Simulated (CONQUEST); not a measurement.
# Bi$_{2}$Pd: 7 runs along one coordinate

System: Bi$_{2}$Pd (I4/mmm, 6 atoms in the cell).
Method: Kohn-Sham DFT of a periodic cell, PBE, PseudoDojo NC PBE, no spin polarisation (CONQUEST 1.3).

The 7 runs differ only in the geometry, by an even scaling of the cell at fixed fractional positions. The structure derives from an entry of the Crystallography Open Database.

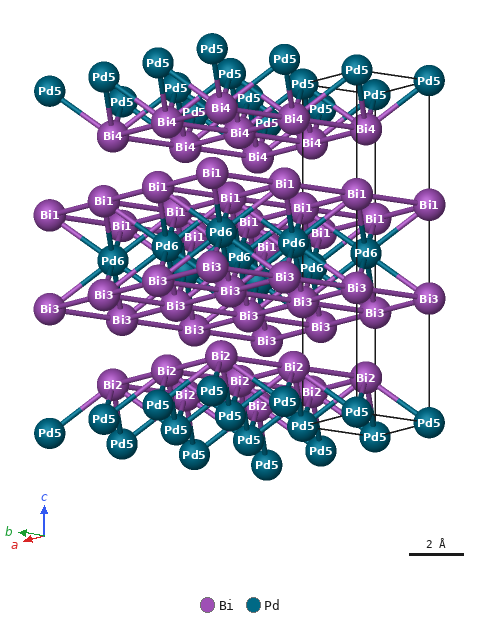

Figure 1. The structure of run 4 (ball-and-stick view of the cell of the calculation, repeated 3 × 3 × 1, seen at an oblique angle; atoms are numbered from 1 in the order of the input).

### Input of run 4
```
IO.Title Bi2Pd
IO.Coordinates coords.dat
IO.FractionalAtomicCoords T
IO.Iprint 2
IO.Iprint_init 1
General.NumberOfSpecies 2
General.PseudopotentialType hamann
AtomMove.TypeOfRun static
AtomMove.FullStress T
Grid.PointsAlongX 32
Grid.PointsAlongY 32
Grid.PointsAlongZ 128
DM.SolutionMethod diagon
Diag.MPMesh T
Diag.GammaCentred T
Diag.MPMeshX 8
Diag.MPMeshY 8
Diag.MPMeshZ 2
Diag.kT 0.00183747
minE.SCTolerance 1e-6
SC.MaxIters 100
IO.AtomChargeOutput T
SC.KerkerPreCondition T
SC.KerkerFactor 0.3
SC.LinearMixingFactor 0.3
%block ChemicalSpeciesLabel
1 208.980 Bi
2 106.420 Pd
%endblock
```

Command:
```bash
OMP_NUM_THREADS=1 Conquest
```

Lattice vectors (Å) and fractional positions of run 4:
```
   3.362000    0.000000    0.000000
   0.000000    3.362000    0.000000
   0.000000    0.000000   12.983000
Bi  0.000000  0.000000  0.637000
Bi  0.500000  0.500000  0.137000
Bi  0.000000  0.000000  0.363000
Bi  0.500000  0.500000  0.863000
Pd  0.000000  0.000000  0.000000
Pd  0.500000  0.500000  0.500000
```

Run 2 has the same physical settings and fractional positions; its lattice vectors (Å) are:
```
   3.316562    0.000000    0.000000
   0.000000    3.316562    0.000000
   0.000000    0.000000   12.807533
```

### Results, with one run withheld

| run | volume per atom (Å³) | free energy per atom, from the lowest run given (meV) | pressure (GPa) |
| --- | --- | --- | --- |
| 1 | 22.990 | 95.33 | 11.95 |
| 2 | 23.480 | ? | ? |
| 3 | 23.969 | 38.89 | 7.07 |
| 4 | 24.458 | 20.43 | 5.03 |
| 5 | 24.947 | 8.21 | 3.08 |
| 6 | 25.436 | 1.77 | 1.25 |
| 7 | 25.925 | 0.00 | 0.04 |

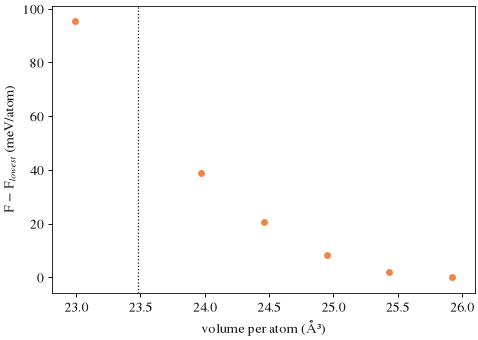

Figure 2. Free energy per atom of the runs given; the dotted line marks run 2.

What should run 2 give?

A cubic polynomial in V^(−2/3) (the Birch–Murnaghan form), fitted to the 6 runs given, misses them by at most 0.16 meV per atom. With x = V^(−2/3) − 0.11826 Å⁻², it reads F = 16.685 + 8659.6 x + 1.104e+06 x² − 4.7213e+06 x³ (meV per atom). At run 2 it gives 63.52 meV per atom, and the run itself gives 63.37. The slope of the fit gives a pressure −dF/dV of 9.22 GPa there, and the run prints 9.10 GPa. The two needn't agree exactly: the fit is approximate, and the printed stress carries an error of its own. The fit has its minimum at 25.833 Å³ per atom, where V d²F/dV² gives 83.6 GPa. Cell shape and fractional positions are held, so this is the stiffness under even scaling; the relaxed bulk modulus wasn't computed.

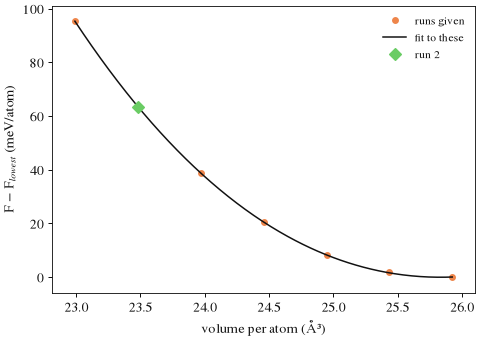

Figure 3. The fit and the withheld run.

### Some lines of the output (run 2)
```
[...]
          DFT Total Energy                 :      -599.188775163274158 Ha
          Free Energy (E-TS)               :      -599.189481115545846 Ha
          DFT Total Energy                 :      -599.188775741735299 Ha
          Free Energy (E-TS)               :      -599.189481331206366 Ha
          DFT Total Energy                 :      -599.188776347196267 Ha
          Free Energy (E-TS)               :      -599.189480966830160 Ha
          DFT Total Energy                 :      -599.188776514718256 Ha
          Free Energy (E-TS)               :      -599.189480790057360 Ha
          DFT Total Energy                 :      -599.188776487184555 Ha
          Free Energy (E-TS)               :      -599.189480827703505 Ha
          DFT Total Energy                 :      -599.188776584501397 Ha
      | Free Energy as E-TS      =      -599.189480827703505 Ha
      |* DFT total energy        =      -599.188776584501397 Ha
    force: Average pressure:      9.09606308 GPa
```

Notes: Spin–orbit coupling is left out, which matters for Bi. With a small basis of atomic orbitals these values can differ much from converged plane-wave results.

Run times: 7 timed runs behind this (PBE equation of state) took 1.7 to 2.4 min of wall time each (median 1.8 min), on one thread of Intel Xeon Platinum 8488C (Sapphire Rapids). The hosts were shared, so the times are rough.
